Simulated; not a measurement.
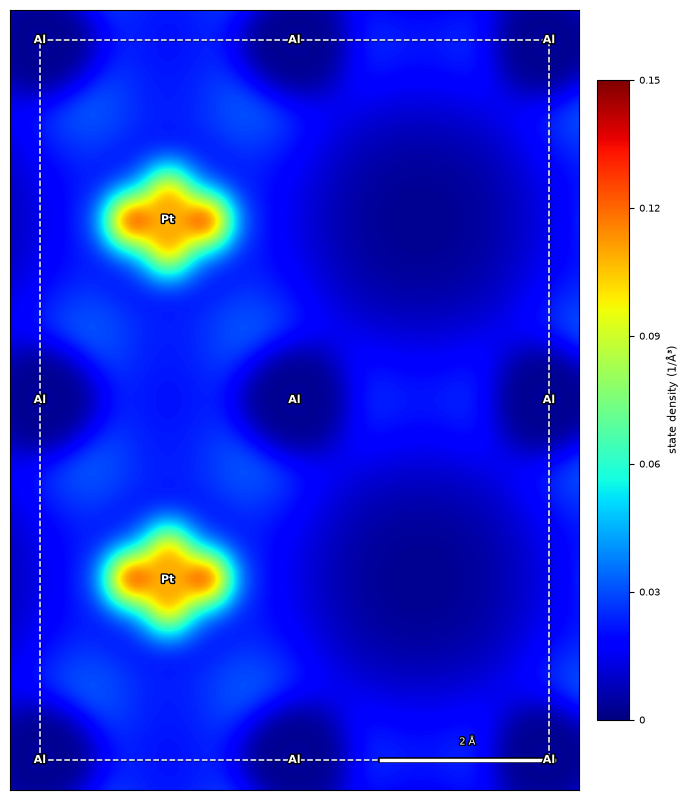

Al2Pt. Density of the Kohn–Sham states from −0.25 to +0.25 eV about the Fermi level (the states at the Fermi level), scaled to one electron a cell: a map on the (101) plane of the conventional cell.

Space group Fm-3m; the calculation finds a residual pressure of about 2 GPa at this fixed cell. Spin-orbit coupling, left out here, splits and shifts the levels of such heavy elements, by tenths of an eV up to several eV.

Theory: DFT PBE, scalar-relativistic, plane waves, PAW.

In a PAW calculation such maps are meaningful between the atoms, not at the nuclei.

### What is the character of these states?

Löwdin projections on the PAW files' atomic orbitals give Al 3p (70 %) and Pt 5d (20 %).
In space (atomic cells sized by Bader volumes) the density divides as Pt about 80 % and Al about 20 %. The two measures disagree here: the projection uses a minimal set of atomic orbitals, while the spatial cells share out diffuse density by volume.

Cost: of two timed runs behind this (inputs of 3 atoms), the shorter took 2.4 s of wall time and the longer 25 s, on one thread of Arm Neoverse V1. The hosts were shared with other jobs. The program was a development build.
